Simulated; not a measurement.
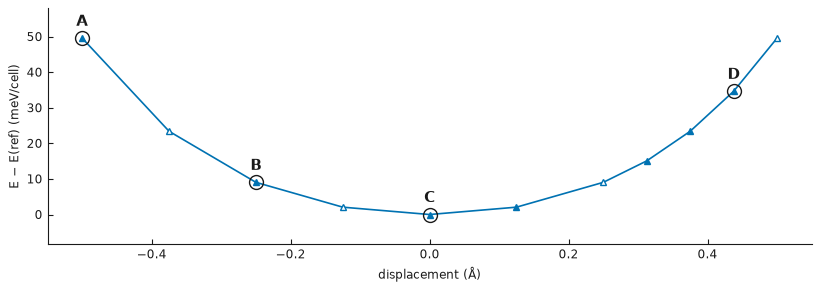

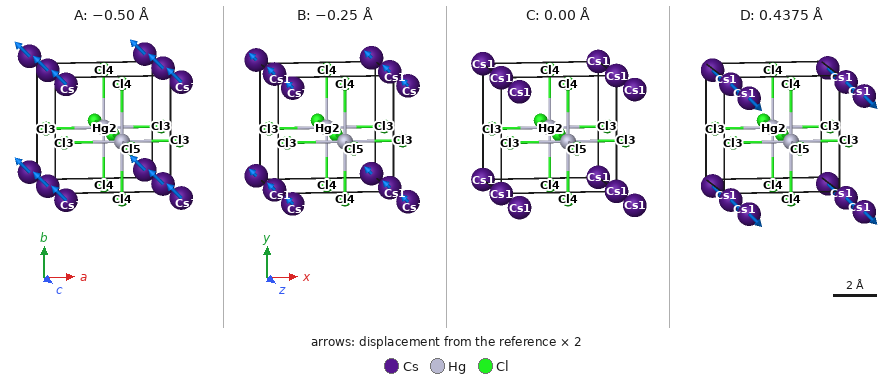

A scan of solid CsHgCl$_{3}$ (Pm-3m): the whole Cs sublattice is shifted rigidly, along Cartesian [1 -1 0], all else fixed. The lettered frames are marked on the plot. Hollow markers are points alike by symmetry, not computed again. The picture is a ball-and-stick view of the cell of the calculation, repeated 1 × 1 × 2 with one cell outlined, seen along the c axis, with a slight tilt. Blue arrows: displacements from the reference.

Level of theory: DFT PBEsol, scalar-relativistic, plane waves, PAW. (plane-wave cutoff 420 eV; k-point mesh 10 × 10 × 10; occupations gaussian; smearing width 0.15 eV; no spin polarisation). Energies (free energies at the smearing named) are counted from the cell as listed in its source, which wasn't relaxed.

> Describe the profile.

The lowest computed point lies at the displacement 0.00 Å (0.0 meV/cell). At the ends of the scan the energy is 49.5 meV/cell (−0.50 Å) and 49.5 meV/cell (0.50 Å). The well is symmetric. The distortion takes the space group from Pm-3m to Amm2.

Timing: 7 of the runs behind this (PBEsol single point; inputs of 5 atoms) took 18 s to 2.1 min of wall time each (median 89 s), on one thread of Arm Neoverse V1. Launch command: `dft run input.yaml --threads 1 --pin off --max-ram 2560MiB --backend cpu --events-out ev --progress --plain --runs-dir out`. The hosts were shared with other jobs. The program was a development build.
